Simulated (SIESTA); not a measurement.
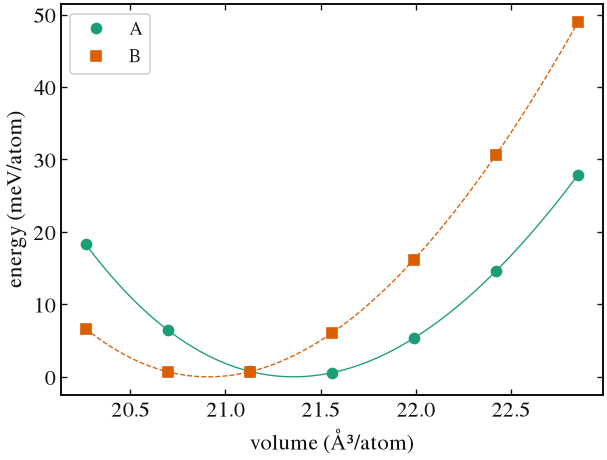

The figure compares two calculations of the energy against volume, each curve from its own zero. The first is for ZrS₃, space group P2_1/m (No. 11).

The cell holds 8 atoms.

Computed with SIESTA 5.4.2: DFT in numerical atomic orbitals with pseudopotentials, no spin polarisation; energies at scaled volumes of the given cell, shape and fractions fixed, counted from the fit's minimum, third-order Birch-Murnaghan fit. Level: LDA.

- k mesh: 4×5×2
- occupations: Fermi–Dirac
- smearing width: 0.05 eV
- potentials: PseudoDojo 0.4 standard, converted to PSML, two zetas on semicore shells
- program settings: basis DZP, mesh cutoff 800 Ry

In the second, the level changes from LDA to PBEsol.

Q: Which of A and B is the second calculation, and what did the change do?

A: A. The equilibrium volume rises from 20.91 to 21.36 Å³/atom (+2.2 %) and the bulk modulus falls from 101 to 96 GPa (−5.0 %).

For both, limits of the calculation: mulliken charges of long orbitals; the atomic fractions, and in a volume scan the shape, are frozen while scaling, which makes layered, chain and framework solids too stiff.

V0 and the bulk modulus come from third-order Birch–Murnaghan fits.

Wall times with 8 atoms in the input: LDA single point (7 runs), 1.8 to 2.3 min each; PBEsol single point (7 runs), 2 to 2.4 min each; LDA equation of state, 14 min; PBEsol equation of state, 16 min. They ran on one thread of Arm Neoverse V1. Each time covers all that its run computed. The hosts were shared, so the times are rough.
